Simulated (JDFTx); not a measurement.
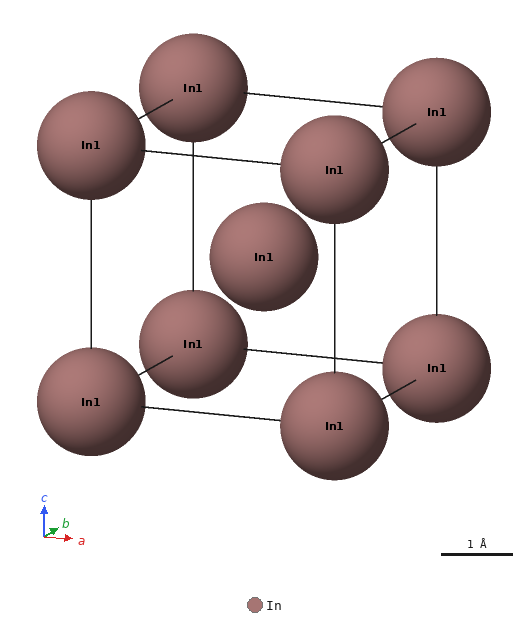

Figure 1. The starting structure (spheres-only view of the cell 2 times as large as that of the calculation, set on its symmetry axes, seen slightly off an axis; atoms are numbered from 1 in the order of the input).

## Geometry relaxation of In (part 1 of 2)

System: In (1 atom in the cell).
Method: Kohn-Sham DFT of a periodic cell, TPSS, SG15-PBE-1.2, no spin polarisation (JDFTx 1.7.0 (patched build)).

The structure derives from a Materials Project entry.

## Input file
```
lattice \
   -3.5574571263     3.5574571263     3.5574571263 \
    3.5574571263    -3.5574571263     3.5574571263 \
    3.5574571263     3.5574571263    -3.5574571263
coords-type Cartesian
ion In     0.0000000000     0.0000000000     0.0000000000 1

ion-species pseudo/In.upf
elec-cutoff 40
elec-ex-corr mgga-TPSS
kpoint-folding 5 5 5
elec-smearing Fermi 0.0018374661
elec-n-bands 12
electronic-SCF nIterations 100 energyDiffThreshold 1e-09
electronic-minimize nIterations 30 energyDiffThreshold 1e-7
forces-output-coords Cartesian
lattice-minimize nIterations 40 energyDiffThreshold 1e-6

dump-name run.$VAR
dump End Ecomponents EigStats BandEigs Kpoints Forces Stress ElecDensity KEdensity
```

Run on 1 thread of Arm Neoverse V1, 24 GiB of memory available, shared host.

Launch command:
```bash
jdftx -c 1 -i In.in -o In.out
```

## Output
```
*************** JDFTx 1.7.0 (patched build) ***************

Input parsed successfully to the following command list (including defaults):
[... the input with its defaults ...]

---------- Setting up symmetries ----------

Found 48 point-group symmetries of the bravais lattice
Found 48 space-group symmetries with basis
Applied RMS atom displacement 0 bohrs to make symmetries exact.

---------- Initializing the Grid ----------
R =
[     -3.55746      3.55746      3.55746  ]
[      3.55746     -3.55746      3.55746  ]
[      3.55746      3.55746     -3.55746  ]
unit cell volume = 180.086
G =
[ 2.75036e-17   0.883101   0.883101  ]
[   0.883101 2.75036e-17   0.883101  ]
[   0.883101   0.883101 2.75036e-17  ]
Minimum fftbox size, Smin = [  36  36  36  ]
Chosen fftbox size, S = [  36  36  36  ]

---------- Exchange Correlation functional ----------
Initalized TPSS mGGA exchange.
Initalized TPSS mGGA correlation.

---------- Setting up pseudopotentials ----------
Width of ionic core gaussian charges (only for fluid interactions / plotting) set to 0

Reading pseudopotential file 'pseudo/In.upf':
  'In' pseudopotential, 'PBE' functional
  Generated using ONCVPSP code by D. R. Hamann
  13 valence electrons, 0 orbitals, 6 projectors, 602 radial grid points, with lMax = 2
  Core radius for overlap checks: 2.64 bohrs.

Initialized 1 species with 1 total atoms.

Folded 1 k-points by 5x5x5 to 125 k-points.

---------- Setting up k-points, bands, fillings ----------
Reduced to 10 k-points under symmetry.
Computing the number of bands and number of electrons
Calculating initial fillings.
nElectrons:  13.000000   nBands: 12   nStates: 10

----- Setting up reduced wavefunction bases (one per k-point) -----
average nbasis = 2176.408 , ideal nbasis = 2176.021

---------- Setting up ewald sum ----------
Optimum gaussian width for ewald sums = 2.221199 bohr.
Real space sum over 2197 unit cells with max indices [  6  6  6  ]
Reciprocal space sum over 2197 terms with max indices [  6  6  6  ]

---------- Allocating electronic variables ----------
Initializing wave functions:  (No orbitals for LCAO)  bandwidth-limited random numbers

--------- Lattice Minimization ---------

Setting the auxilliary hamiltonian equal to the subspace hamiltonian.

-------- Electronic minimization -----------
Will mix electronic and kinetic density at each iteration.
	FillingsUpdate:  mu: +0.914984854  nElectrons: 13.000000
	FillingsUpdate:  mu: -0.360844449  nElectrons: 13.000000
SCF: Cycle:  0   F: -47.175435159757299   dF: -1.255e+01   |Residual|: 6.563e+00   |deigs|: 1.421e+00
	FillingsUpdate:  mu: -0.131769289  nElectrons: 13.000000
SCF: Cycle:  1   F: -47.397189424076593   dF: -2.218e-01   |Residual|: 9.376e+00   |deigs|: 2.601e-01
	FillingsUpdate:  mu: -0.415539646  nElectrons: 13.000000
SCF: Cycle:  2   F: -44.706043262882432   dF: +2.691e+00   |Residual|: 1.743e+01   |deigs|: 5.792e-01
	FillingsUpdate:  mu: +0.953315345  nElectrons: 13.000000
SCF: Cycle:  3   F: -38.187649139540241   dF: +6.518e+00   |Residual|: 1.307e+01   |deigs|: 1.947e+00
	FillingsUpdate:  mu: +0.371124954  nElectrons: 13.000000
SCF: Cycle:  4   F: -51.956557538051293   dF: -1.377e+01   |Residual|: 2.407e+00   |deigs|: 6.841e-01
	FillingsUpdate:  mu: +0.365136043  nElectrons: 13.000000
SCF: Cycle:  5   F: -52.121129561918423   dF: -1.646e-01   |Residual|: 2.145e+00   |deigs|: 3.954e-02
	FillingsUpdate:  mu: +0.359910251  nElectrons: 13.000000
SCF: Cycle:  6   F: -52.091647132869511   dF: +2.948e-02   |Residual|: 2.060e+00   |deigs|: 5.543e-02
	FillingsUpdate:  mu: +0.365908631  nElectrons: 13.000000
SCF: Cycle:  7   F: -51.820329557835656   dF: +2.713e-01   |Residual|: 3.552e+00   |deigs|: 1.035e-01
	FillingsUpdate:  mu: +0.388641461  nElectrons: 13.000000
SCF: Cycle:  8   F: -52.060075236633679   dF: -2.397e-01   |Residual|: 2.447e+00   |deigs|: 1.335e-01
	FillingsUpdate:  mu: +0.392596913  nElectrons: 13.000000
SCF: Cycle:  9   F: -52.108579882781875   dF: -4.850e-02   |Residual|: 2.033e+00   |deigs|: 3.094e-02
	FillingsUpdate:  mu: +0.395045208  nElectrons: 13.000000
SCF: Cycle: 10   F: -52.129524127816559   dF: -2.094e-02   |Residual|: 1.817e+00   |deigs|: 1.875e-02
	FillingsUpdate:  mu: +0.407051217  nElectrons: 13.000000
SCF: Cycle: 11   F: -52.185434204331941   dF: -5.591e-02   |Residual|: 7.228e-01   |deigs|: 7.670e-02
	FillingsUpdate:  mu: +0.408810738  nElectrons: 13.000000
SCF: Cycle: 12   F: -52.188861367347528   dF: -3.427e-03   |Residual|: 5.061e-01   |deigs|: 1.510e-02
	FillingsUpdate:  mu: +0.406122093  nElectrons: 13.000000
SCF: Cycle: 13   F: -52.188367668301197   dF: +4.937e-04   |Residual|: 4.795e-01   |deigs|: 8.551e-03
	FillingsUpdate:  mu: +0.402523841  nElectrons: 13.000000
SCF: Cycle: 14   F: -52.187403215476152   dF: +9.645e-04   |Residual|: 4.066e-01   |deigs|: 8.399e-03
	FillingsUpdate:  mu: +0.405084968  nElectrons: 13.000000
SCF: Cycle: 15   F: -52.189783528192898   dF: -2.380e-03   |Residual|: 2.532e-02   |deigs|: 2.060e-02
	FillingsUpdate:  mu: +0.404728630  nElectrons: 13.000000
SCF: Cycle: 16   F: -52.189724296937115   dF: +5.923e-05   |Residual|: 9.019e-02   |deigs|: 4.085e-04
	FillingsUpdate:  mu: +0.404298002  nElectrons: 13.000000
SCF: Cycle: 17   F: -52.189845794378009   dF: -1.215e-04   |Residual|: 2.656e-02   |deigs|: 4.085e-03
	FillingsUpdate:  mu: +0.404338843  nElectrons: 13.000000
SCF: Cycle: 18   F: -52.189851770334037   dF: -5.976e-06   |Residual|: 5.900e-03   |deigs|: 4.803e-04
	FillingsUpdate:  mu: +0.404327051  nElectrons: 13.000000
SCF: Cycle: 19   F: -52.189852273006537   dF: -5.027e-07   |Residual|: 3.130e-03   |deigs|: 1.571e-04
	FillingsUpdate:  mu: +0.404327268  nElectrons: 13.000000
SCF: Cycle: 20   F: -52.189852474885583   dF: -2.019e-07   |Residual|: 1.486e-03   |deigs|: 1.029e-04
	FillingsUpdate:  mu: +0.404330088  nElectrons: 13.000000
SCF: Cycle: 21   F: -52.189852519650834   dF: -4.477e-08   |Residual|: 7.222e-05   |deigs|: 3.876e-04
	FillingsUpdate:  mu: +0.404326021  nElectrons: 13.000000
SCF: Cycle: 22   F: -52.189852527215628   dF: -7.565e-09   |Residual|: 9.073e-05   |deigs|: 2.475e-04
	FillingsUpdate:  mu: +0.404326700  nElectrons: 13.000000
SCF: Cycle: 23   F: -52.189852528429540   dF: -1.214e-09   |Residual|: 7.555e-05   |deigs|: 1.033e-03
	FillingsUpdate:  mu: +0.404326857  nElectrons: 13.000000
SCF: Cycle: 24   F: -52.189852528872301   dF: -4.428e-10   |Residual|: 4.101e-05   |deigs|: 9.230e-05
	FillingsUpdate:  mu: +0.404326903  nElectrons: 13.000000
SCF: Cycle: 25   F: -52.189852528982428   dF: -1.101e-10   |Residual|: 4.088e-06   |deigs|: 4.857e-05
SCF: Converged (|Delta E|<1.000000e-09 for 2 iters).

Setting wave functions to eigenvectors of Hamiltonian
# Lattice vectors:
R =
[     -3.55746      3.55746      3.55746  ]
[      3.55746     -3.55746      3.55746  ]
[      3.55746      3.55746     -3.55746  ]
unit cell volume = 180.086

# Strain tensor in Cartesian coordinates:
[            0            0            0  ]
[            0            0            0  ]
[            0            0            0  ]

# Stress tensor in Cartesian coordinates [Eh/a0^3]:
[  3.41166e-05            0            0  ]
[            0  3.41166e-05            0  ]
[            0            0  3.41166e-05  ]

# Ionic positions in cartesian coordinates:
ion In   0.000000000000000   0.000000000000000   0.000000000000000 1

# Forces in Cartesian coordinates:
force In   0.000000000000000   0.000000000000000   0.000000000000000 1

# Energy components:
   Eewald =      -43.2212132944687184
       EH =       10.6733797821227672
     Eloc =      -33.7387468588910124
      Enl =      -11.6868346735711004
      Exc =       -6.8755958270396569
       KE =       32.6597490384449287
-------------------------------------
     Etot =      -52.1892618334027958
       TS =        0.0005906955796314
-------------------------------------
        F =      -52.1898525289824278

LatticeMinimize: Iter:   0  F: -52.189852528982428  |grad|_K:  1.884e-03

-------- Electronic minimization -----------
Will mix electronic and kinetic density at each iteration.
	FillingsUpdate:  mu: +0.404326903  nElectrons: 13.000000
	FillingsUpdate:  mu: +0.404700370  nElectrons: 13.000000
SCF: Cycle:  0   F: -52.189854895819352   dF: -2.656e-06   |Residual|: 7.486e-03   |deigs|: 4.152e-05
	FillingsUpdate:  mu: +0.404673777  nElectrons: 13.000000
SCF: Cycle:  1   F: -52.189855789044294   dF: -8.932e-07   |Residual|: 3.593e-03   |deigs|: 2.440e-04
	FillingsUpdate:  mu: +0.404651489  nElectrons: 13.000000
SCF: Cycle:  2   F: -52.189856020587833   dF: -2.315e-07   |Residual|: 6.240e-04   |deigs|: 1.982e-04
	FillingsUpdate:  mu: +0.404655875  nElectrons: 13.000000
SCF: Cycle:  3   F: -52.189856038396435   dF: -1.781e-08   |Residual|: 1.495e-04   |deigs|: 4.888e-05
	FillingsUpdate:  mu: +0.404655282  nElectrons: 13.000000
SCF: Cycle:  4   F: -52.189856040080528   dF: -1.684e-09   |Residual|: 6.692e-05   |deigs|: 2.430e-05
	FillingsUpdate:  mu: +0.404654700  nElectrons: 13.000000
SCF: Cycle:  5   F: -52.189856040329168   dF: -2.486e-10   |Residual|: 1.243e-05   |deigs|: 2.262e-05
	FillingsUpdate:  mu: +0.404654524  nElectrons: 13.000000
SCF: Cycle:  6   F: -52.189856040390637   dF: -6.147e-11   |Residual|: 1.848e-05   |deigs|: 2.345e-05
SCF: Converged (|Delta E|<1.000000e-09 for 2 iters).

Setting wave functions to eigenvectors of Hamiltonian
LatticeMinimize: 	Wolfe criterion not satisfied: alpha: 1  (E-E0)/|gdotd0|: -0.988833  gdotd/gdotd0: 0.980186 (taking cubic step)

-------- Electronic minimization -----------
Will mix electronic and kinetic density at each iteration.
	FillingsUpdate:  mu: +0.404654524  nElectrons: 13.000000
	FillingsUpdate:  mu: +0.405402415  nElectrons: 13.000000
SCF: Cycle:  0   F: -52.189858587844029   dF: -1.099e-05   |Residual|: 1.547e-02   |deigs|: 4.113e-04
	FillingsUpdate:  mu: +0.405346147  nElectrons: 13.000000
SCF: Cycle:  1   F: -52.189861868007583   dF: -3.280e-06   |Residual|: 6.962e-03   |deigs|: 6.793e-04
	FillingsUpdate:  mu: +0.405306505  nElectrons: 13.000000
SCF: Cycle:  2   F: -52.189862764402442   dF: -8.964e-07   |Residual|: 1.122e-03   |deigs|: 3.776e-04
	FillingsUpdate:  mu: +0.405315649  nElectrons: 13.000000
SCF: Cycle:  3   F: -52.189862822709472   dF: -5.831e-08   |Residual|: 4.971e-04   |deigs|: 1.133e-04
	FillingsUpdate:  mu: +0.405310269  nElectrons: 13.000000
SCF: Cycle:  4   F: -52.189862827993721   dF: -5.284e-09   |Residual|: 9.657e-05   |deigs|: 5.942e-05
	FillingsUpdate:  mu: +0.405310621  nElectrons: 13.000000
SCF: Cycle:  5   F: -52.189862829171361   dF: -1.178e-09   |Residual|: 4.141e-05   |deigs|: 4.280e-05
	FillingsUpdate:  mu: +0.405310817  nElectrons: 13.000000
SCF: Cycle:  6   F: -52.189862829855883   dF: -6.845e-10   |Residual|: 8.040e-06   |deigs|: 1.244e-03
	FillingsUpdate:  mu: +0.405310868  nElectrons: 13.000000
SCF: Cycle:  7   F: -52.189862830037271   dF: -1.814e-10   |Residual|: 1.050e-05   |deigs|: 3.024e-04
SCF: Converged (|Delta E|<1.000000e-09 for 2 iters).

Setting wave functions to eigenvectors of Hamiltonian
LatticeMinimize: 	Wolfe criterion not satisfied: alpha: 3  (E-E0)/|gdotd0|: -2.90084  gdotd/gdotd0: 0.933536 (taking cubic step)

-------- Electronic minimization -----------
Will mix electronic and kinetic density at each iteration.
	FillingsUpdate:  mu: +0.405310868  nElectrons: 13.000000
	FillingsUpdate:  mu: +0.406809000  nElectrons: 13.000000
SCF: Cycle:  0   F: -52.189858447258992   dF: -4.388e-05   |Residual|: 3.099e-02   |deigs|: 1.212e-04
	FillingsUpdate:  mu: +0.406696035  nElectrons: 13.000000
SCF: Cycle:  1   F: -52.189871678629835   dF: -1.323e-05   |Residual|: 1.390e-02   |deigs|: 9.703e-04
	FillingsUpdate:  mu: +0.406617531  nElectrons: 13.000000
SCF: Cycle:  2   F: -52.189875216576034   dF: -3.538e-06   |Residual|: 2.202e-03   |deigs|: 7.133e-04
	FillingsUpdate:  mu: +0.406635198  nElectrons: 13.000000
SCF: Cycle:  3   F: -52.189875442410617   dF: -2.258e-07   |Residual|: 9.573e-04   |deigs|: 1.780e-04
	FillingsUpdate:  mu: +0.406625143  nElectrons: 13.000000
SCF: Cycle:  4   F: -52.189875465028507   dF: -2.262e-08   |Residual|: 1.822e-04   |deigs|: 6.413e-05
	FillingsUpdate:  mu: +0.406625621  nElectrons: 13.000000
SCF: Cycle:  5   F: -52.189875469444090   dF: -4.416e-09   |Residual|: 8.150e-05   |deigs|: 8.793e-06
	FillingsUpdate:  mu: +0.406625940  nElectrons: 13.000000
SCF: Cycle:  6   F: -52.189875472322427   dF: -2.878e-09   |Residual|: 1.911e-05   |deigs|: 1.908e-05
	FillingsUpdate:  mu: +0.406626022  nElectrons: 13.000000
SCF: Cycle:  7   F: -52.189875472779121   dF: -4.567e-10   |Residual|: 2.174e-05   |deigs|: 7.556e-06
	FillingsUpdate:  mu: +0.406626089  nElectrons: 13.000000
SCF: Cycle:  8   F: -52.189875473170417   dF: -3.913e-10   |Residual|: 8.469e-06   |deigs|: 8.191e-06
SCF: Converged (|Delta E|<1.000000e-09 for 2 iters).

Setting wave functions to eigenvectors of Hamiltonian
# Lattice vectors:
R =
[     -3.55266      3.55266      3.55266  ]
[      3.55266     -3.55266      3.55266  ]
[      3.55266      3.55266     -3.55266  ]
unit cell volume = 179.358
```
